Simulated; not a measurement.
System: TiCl3, space group P6_3/mcm (No. 193), 8 atoms in the cell, TiCl3 type.

```cif
data_structure
_symmetry_space_group_name_H-M 'P 1'
_symmetry_Int_Tables_number 1
_cell_length_a 6.2700
_cell_length_b 6.2700
_cell_length_c 5.8200
_cell_angle_alpha 90.000
_cell_angle_beta 90.000
_cell_angle_gamma 120.000
_cell_volume 198.15
loop_
_atom_site_label
_atom_site_type_symbol
_atom_site_fract_x
_atom_site_fract_y
_atom_site_fract_z
_atom_site_occupancy
Ti1 Ti 0.00000 0.00000 0.00000 1
Ti2 Ti 0.00000 0.00000 0.50000 1
Cl1 Cl 0.31500 0.00000 0.25000 1
Cl2 Cl 0.31500 0.31500 0.75000 1
Cl3 Cl 0.00000 0.31500 0.25000 1
Cl4 Cl 0.68500 0.00000 0.75000 1
Cl5 Cl 0.68500 0.68500 0.25000 1
Cl6 Cl 0.00000 0.68500 0.75000 1
```

Level of theory: DFT LDA+U+J, scalar-relativistic, plane waves, PAW, U = 6 eV, J = 0.5 eV on Ti d, spin-polarised, 4×4×3 k mesh, 420 eV cutoff, Gaussian smearing of 0.05 eV.

How will the Ti d shell be filled?

Counting eigenvalues over 0.6 as filled, Ti (atom A) has 1 filled d state (d¹), 1 up and 0 down; the eigenvalues sum to 2.3; Ti (atom B) has 1 filled d state (d¹), 1 up and 0 down; the eigenvalues sum to 2.3. The small eigenvalues come from mixing with neighbours' orbitals.

Start of the run: from atoms, default search. Such runs often end in metastable states, so this need not be the lowest one. The atoms aren't at rest in this cell (largest force 0.6 eV/Å), so the relaxed material can differ.

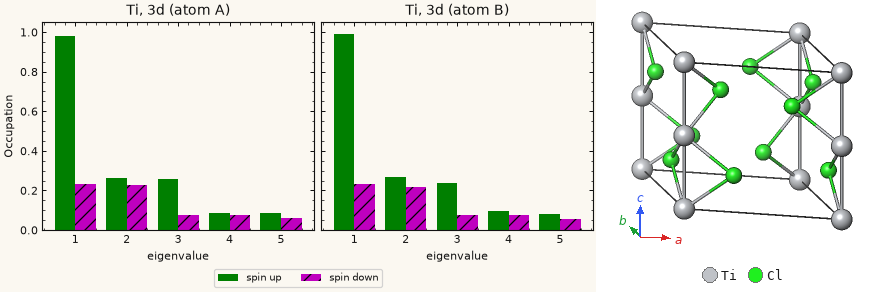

Eigenvalues of the local occupation matrix of the d shell, one panel for each unlike atom (Löwdin-orthogonalised atomic projectors). The structure is drawn too.

The run behind this (8 atoms in its input) took 2.4 min (wall time) on 4 threads of Arm Neoverse V1, with a peak memory of 1.3 GiB. Command: `dft run input.yaml --threads 4 --pin off --max-ram 6144MiB --backend cpu --events-out ev --progress --plain --runs-dir out`. The host was shared, so the time is rough. The program was a development build.
